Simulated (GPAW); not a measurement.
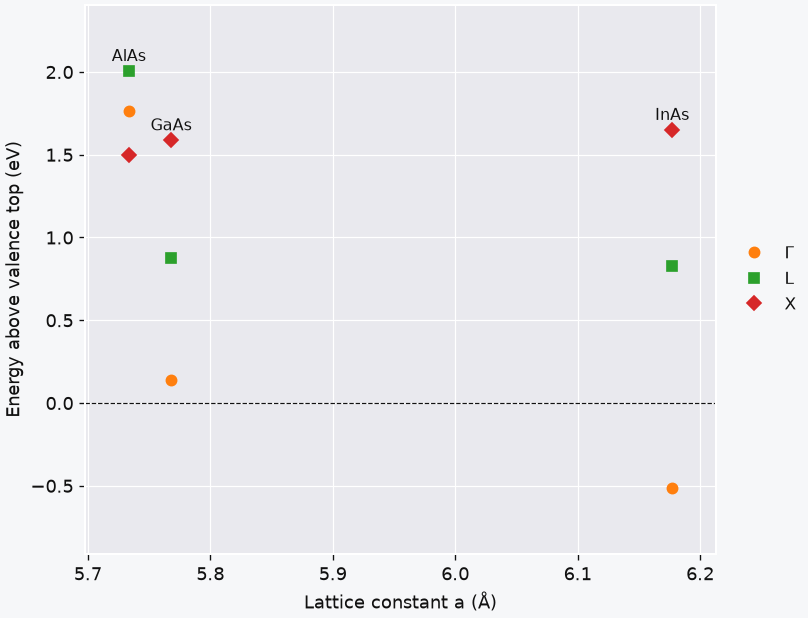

Lowest conduction level at each named k point, counted from the valence-band top at Γ, for three zincblende crystals against the lattice constant, each in the cell that this method relaxed. A negative value at Γ means that the s-like level, then filled, lies under the p-like triplet: the bands are inverted and there is no gap. All by GPAW with PBE, without spin-orbit coupling, no moments; potentials: GPAW PAW data sets (gpaw-data 1.2.1).

**How does the value at Γ change from Al to In?**

AlAs 1.76, GaAs 0.14 and InAs −0.51 eV: it falls at each step to the heavier element.

```csv
compound,a (Å),k mesh,Γ (eV),L (eV),X (eV)
AlAs,5.733,8×8×8,1.76,2.00,1.50
GaAs,5.768,8×8×8,0.14,0.88,1.59
InAs,6.177,8×8×8,−0.51,0.82,1.65
```

Later steps reuse the first step's grids. Spin-orbit coupling is left out, which matters for In and As. LDA, GGA and most meta-GGA functionals understate gaps. GaAs: the potentials hold the d shell of Ga in the core, which widens gaps. Measured InAs has a positive gap at its own volume; this functional understates it.

Timing: 3 timed runs behind this (PBE cell relaxation; inputs of 2 atoms) took 23 s to 2.7 min of wall time each, on one thread of Arm Neoverse V1 or Arm Neoverse V2. The hosts were shared, so the times are rough.
